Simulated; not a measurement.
# Calculations on Hf2Si

### Relaxation

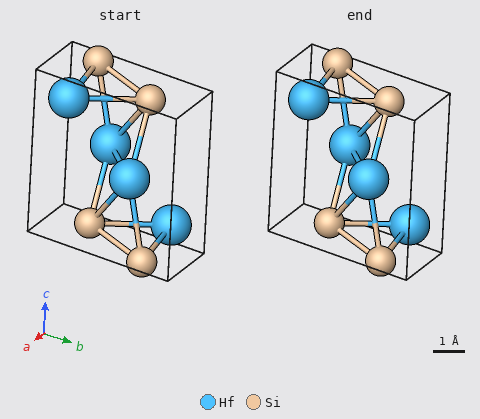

The structure of a crystal of Hf2Si (set up in I4/mcm) before (left) and after (right) a relaxation, at one scale.

Style: ball-and-stick. Shown: the cell of the calculation, slightly off an axis.

Case: dispersion relaxed: D3(BJ).

Level of theory: DFT PBEsol+D3(BJ), scalar-relativistic, plane waves, PAW. (plane-wave cutoff 420 eV; k-point mesh 10 × 10 × 10; occupations gaussian; smearing width 0.1 eV; no spin polarisation; cell and atoms relaxed; force threshold 0.01 eV/Å; at most 60 steps)

> Summarise the run.

The atoms keep their places relative to the cell (all moves are under 0.005 Å). The drawn cell changes as follows: a = b = c 5.303 → 5.219 Å (−1.6 %), γ 121.7° → 121.6°; the volume changes by −4.6 %. Some distances before and after: Hf–Hf 3.497 → 3.439 Å, Hf–Hf 3.298 → 3.249 Å, Hf–Hf 2.899 → 2.853 Å, Hf–Hf 3.110 → 3.064 Å. The space group stays I4/mcm (No. 140). Over 2 accepted moves (4 points after the start) the energy falls by 18.9 meV per atom. The largest force component goes from 0.029 to 0.0098 eV/Å. The pressure goes from −6.81 to −0.02 GPa. The line search rejected the trial step at point 1 of the run, counted from 0. The SCF was repeated once at an unchanged geometry on a basis and grid sized afresh for the cell, which shifted the energy by 0.2 meV per atom at most.

### Relaxation

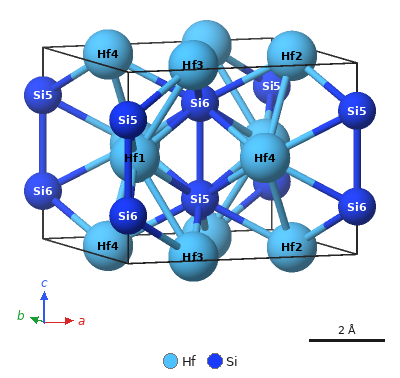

Starting structure of crystalline Hf$_{2}$Si (set up in I4/mcm). Style: ball-and-stick. Shown: the conventional cell (2 times the calculation's cell), slightly off an axis. Lengths and directions refer to the drawn axes.

Case: relaxed functional: PBEsol.

Level of theory: DFT PBEsol, scalar-relativistic, plane waves, PAW.

The input:
```yaml
crystal:
  lattice:
    - [-3.275352224, 3.275352224, 2.582823393]
    - [3.275352224, -3.275352224, 2.582823393]
    - [3.275352224, 3.275352224, -2.582823393]
  atoms:
    - { symbol: Hf, position: [0.84351362, 0.65648638, 0.5] }
    - { symbol: Hf, position: [0.34351362, 0.84351362, 0.18702724] }
    - { symbol: Hf, position: [0.15648638, 0.34351362, 0.5] }
    - { symbol: Hf, position: [0.65648638, 0.15648638, 0.81297276] }
    - { symbol: Si, position: [0.75, 0.75, 0.0] }
    - { symbol: Si, position: [0.25, 0.25, 0.0] }
basis:
  ecutwfc: 420
kpoints:
  mp_grid: { grid: [10, 10, 10] }
hamiltonian:
  xc: pbesol
scf:
  occupations: { method: gaussian, width: 0.1 }
output:
  forces: true
  stress: true
  eigenvalues: true
  write_density: true
  write_potential: true
  elf: true
  volumetric_format: npy
relax:
  adjacent_minimum: "off"
  f_tol: 0.01
  max_steps: 60
  cell: { stress_tol: 0.05 }
```

Command:
```bash
dft run input.yaml --threads 1 --pin off --max-ram 2560MiB --backend cpu --events-out ev --progress --plain --runs-dir out
```

**What does the optimiser find from here?**

The atoms keep their places relative to the cell (all moves are under 0.005 Å). Cell: a = b 6.551 → 6.511 Å (−0.6 %), c 5.166 → 5.143 Å (−0.4 %). Volume −1.6 %. Some distances before and after: Hf1–Hf2 3.497 → 3.474 Å, Hf1–Hf3 3.110 → 3.092 Å, Hf1–Si5 2.790 → 2.773 Å, Hf1–Hf2 (another image) 3.298 → 3.283 Å. The space group stays I4/mcm (No. 140). The energy falls by 14.2 meV per cell of the calculation in 3 accepted moves (5 points after the start). The largest force component goes from 0.031 to under 0.0001 eV/Å. Pressure: −2.40 GPa at the start and 0.00 GPa at the end. The line search rejected the trial step at point 1 of the run, counted from 0. The SCF was repeated once at an unchanged geometry on a basis and grid sized afresh for the cell, which shifted the energy by 0.5 meV per cell of the calculation at most. Cost: 5.3 min on 1 thread of Intel(R) Xeon(R) Processor @ 2.70GHz, with other jobs on the host, peak memory 0.82 GiB.

### Series

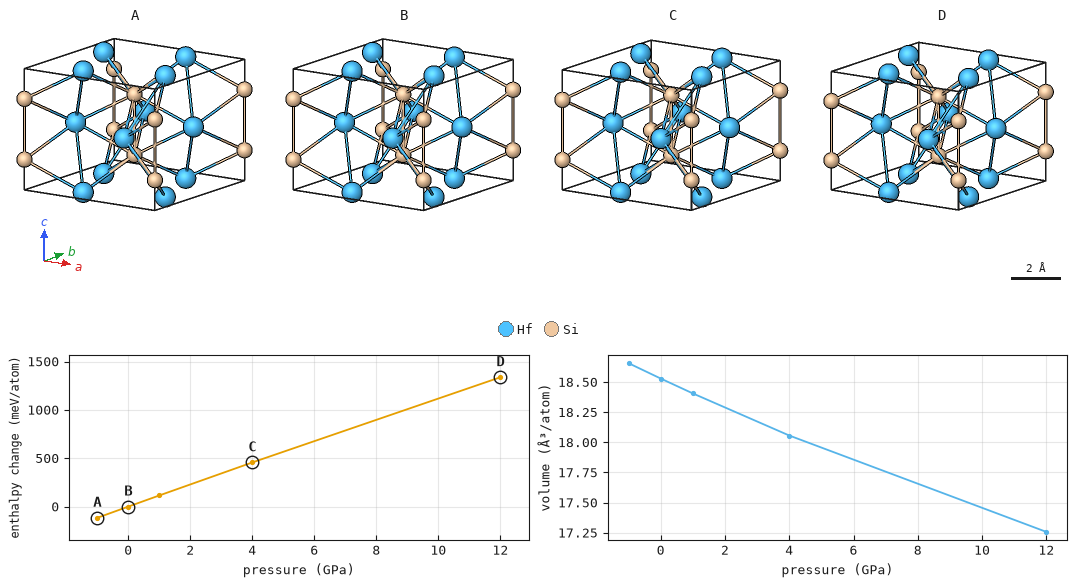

Members of a series of calculations on a crystal of Hf2Si (set up in I4/mcm), marked on the first curve. The picture is a ball-and-stick view of the conventional cell (2 times the calculation's cell), seen from a free direction. Lengths and directions refer to the drawn axes.

Method: DFT r2SCAN, scalar-relativistic, plane waves, PAW. Settings: plane-wave cutoff 500 eV; k-point mesh 10 × 10 × 10; occupations gaussian; smearing width 0.1 eV; no spin polarisation.

Describe the series.

Answer. The structure is relaxed at several pressures. A (pressure −1.0 GPa): enthalpy change −116 meV/atom, volume 18.66 Å³ per atom. B (pressure 0.0 GPa): enthalpy change 0.0 meV/atom, volume 18.53 Å³ per atom. C (pressure 4.0 GPa): enthalpy change 457 meV/atom, volume 18.06 Å³ per atom. D (pressure 12.0 GPa): enthalpy change 1337 meV/atom, volume 17.26 Å³ per atom. The rest compares A with D. The drawn cell changes as follows: a = b 6.575 → 6.402 Å (−2.6 %), c 5.179 → 5.053 Å (−2.4 %); the volume changes by −7.5 %. Near-neighbour distances before and after: Hf–Hf 2.912 → 2.830 Å, Hf–Hf 3.118 → 3.044 Å, Hf–Si 2.799 → 2.727 Å.
